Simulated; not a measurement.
System: FeGe.

```cif
data_structure
_symmetry_space_group_name_H-M 'P 1'
_symmetry_Int_Tables_number 1
_cell_length_a 4.7177
_cell_length_b 4.7177
_cell_length_c 3.7724
_cell_angle_alpha 90.000
_cell_angle_beta 90.000
_cell_angle_gamma 120.000
_cell_volume 72.71
loop_
_atom_site_label
_atom_site_type_symbol
_atom_site_fract_x
_atom_site_fract_y
_atom_site_fract_z
_atom_site_occupancy
Fe1 Fe 0.50000 0.00000 0.00000 1
Fe2 Fe 0.50000 0.50000 0.00000 1
Fe3 Fe 0.00000 0.50000 0.00000 1
Ge1 Ge 0.00000 0.00000 0.00000 1
Ge2 Ge 0.33333 0.66667 0.50000 1
Ge3 Ge 0.66667 0.33333 0.50000 1
```

Space group P6/mmm; a structure from a database of computed crystals, not necessarily the ambient phase; changed on purpose from its base cell (volume × 0.88, shape and atoms relaxed); computed pressure about 29 GPa in this cell; spin-polarised.

All numbers below come from DFT PBEsol, scalar-relativistic, plane waves, PAW.

What can the converged valence pseudo-density, electron localisation function and spin density tell about the bonding?

Answer. Fe–Fe (2.36 Å): ρ is about 0.47 e/Å³ halfway; the ELF is about 0.30 at the midpoint (no localised pair shows between them).
The largest spin moments sit on Fe: +1.1 μB (×3) in one cell of 6 atoms: parallel main moments (a ferromagnetic arrangement) in this solution. The cell of the calculation (6 atoms) carries 3.3 μB of net spin moment.

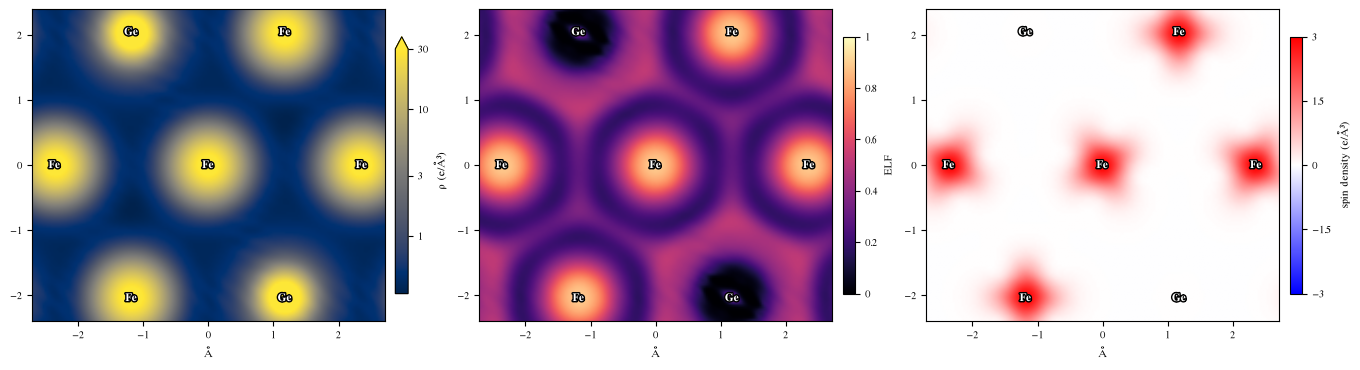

Computed valence pseudo-density, electron localisation function and spin density on the (001) plane of the conventional cell, in this order. 

In a PAW calculation such maps are meaningful between the atoms, not at the nuclei.

Cost: a run of the PBEsol fixed-volume relaxation behind this (6 atoms in its input) took 2.9 min (wall time) on 2 threads of Arm Neoverse V2, with a peak memory of 0.92 GiB. Command: `dft run input.yaml --threads 2 --pin off --max-ram 5120MiB --backend cpu --events-out ev --progress --plain --runs-dir out`. The host was shared, so the time is rough. The program was a development build.
